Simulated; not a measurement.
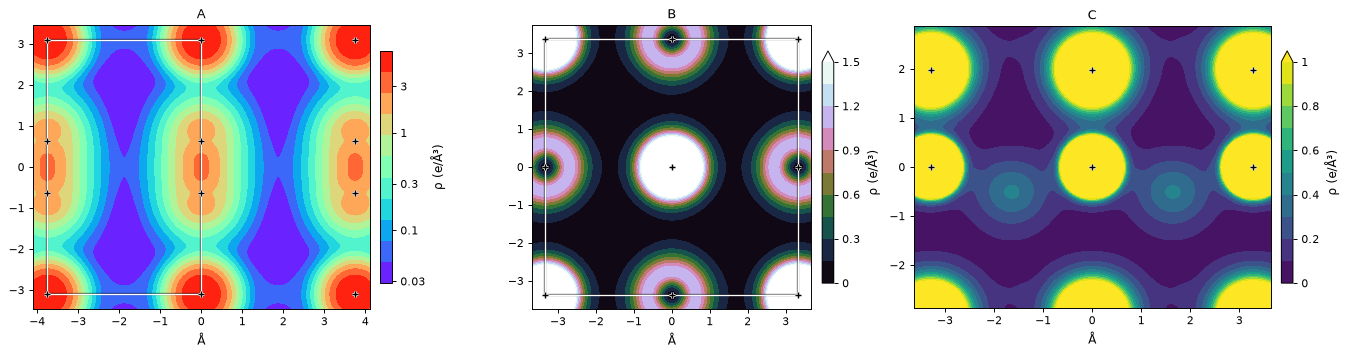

The valence pseudo-density of 3 systems, each on a plane through atoms (crosses mark nuclei in the plane).

Theory: DFT, HSE06, plane waves, PAW.

System 1: CaC$_{2}$, the (010) plane of the conventional cell. Space group I4/mmm; a cell that goes back to a database of computed crystals (as listed there, or changed since), not necessarily the ambient phase; started from the database structure prototype, which need not be the ambient phase; changed on purpose from its base cell (hydrostatic strain -2.9%); computed pressure about 7 GPa in this cell.

```xyz
6
Lattice="3.7536 0.0000 0.0000 0.0000 3.7536 0.0000 0.0000 0.0000 6.2062" Properties=species:S:1:pos:R:3 pbc="T T T"
Ca    0.0000    0.0000    0.0000
Ca    1.8768    1.8768    3.1031
C     0.0000    0.0000    3.7262
C     1.8768    1.8768    0.6231
C     0.0000    0.0000    2.4800
C     1.8768    1.8768    5.5831
```

System 2: MgO, the (100) plane of the conventional cell. Space group P6₃mc; started from the wurtzite prototype, which need not be the ambient phase.

```
Mg O
1.0
     3.28822    0.00000    0.00000
    -1.64411    2.84768    0.00000
     0.00000    0.00000    5.03437
Mg O
2 2
Direct
  0.33333 0.66667 0.99016
  0.66667 0.33333 0.49016
  0.33333 0.66667 0.38484
  0.66667 0.33333 0.88484
```

System 3: TlBr, the (110) plane of the conventional cell. Space group I4/mmm; started from the rocksalt prototype, which need not be the ambient phase; changed on purpose from its base cell (epitaxial xy strain +1.2%).

```yaml
crystal:
  lattice:
    - [3.38248, -3.38248, 0.00000]
    - [3.38248, 3.38248, 0.00000]
    - [0.00000, 0.00000, 6.65872]
  atoms:
    - { symbol: Tl, position: [0.00000, 0.00000, 0.00000] }
    - { symbol: Tl, position: [0.50000, 0.50000, 0.50000] }
    - { symbol: Br, position: [0.50000, 0.50000, 0.00000] }
    - { symbol: Br, position: [0.00000, 0.00000, 0.50000] }
```

Match each panel to its system.

Panel A is system 1, CaC$_{2}$: the plane holds Ca and C. C–C (1.25 Å): the density is about 2.9 e/Å³ at the midpoint. Panel B is system 3, TlBr: the plane holds Tl and Br. Tl–Br (3.33 Å): ρ at the midpoint is about 0.12 e/Å³. Panel C is system 2, MgO: the plane holds Mg and O. Mg–O (1.99 Å): the density is about 0.44 e/Å³ at the midpoint.

Run times: 3 timed runs behind this (HSE06 single point; inputs of 2 to 4 atoms) took 27 to 62 s of wall time each, on 2 to 4 threads of Arm Neoverse N1. Launch command of the longest: `dft run input.yaml --threads 2 --pin off --max-ram 2211MiB --backend cpu --events-out ev --progress --plain --runs-dir out`. The hosts were shared, and the program was a development build.
